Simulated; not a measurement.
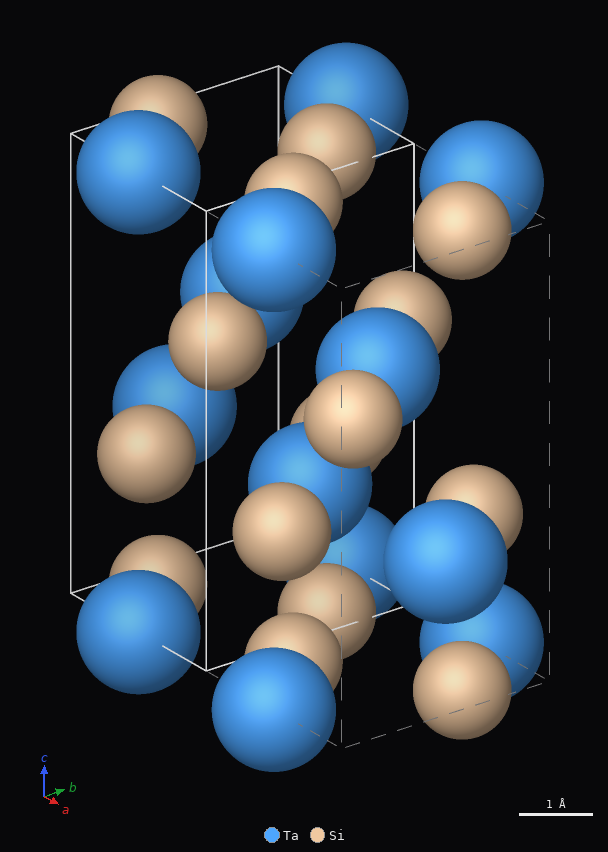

The image is a spheres-only drawing of a crystal, viewed slightly off an axis. Shown are 2×1×1 repeats of the conventional unit cell, one of them outlined in solid lines.

- The stoichiometry is TaSi₂.
- The symmetry is that of P6_422 (No. 181), on a primitive hexagonal lattice.
- It has 9 atoms to the cell (3 Ta, 6 Si).

The model was built from a structure as deposited in the Crystallography Open Database. Earlier steps of the study, as a rule a relaxation of our own, may have changed the cell and positions, so they can lie some per cent off the listed ones. It went into a calculation with the program.

A run of the r2SCAN single point behind this (18 atoms in its input) took 66 s (wall time) on 2 threads of Arm Neoverse V2, with a peak memory of 1.2 GiB. The host was shared, and the program was a development build.
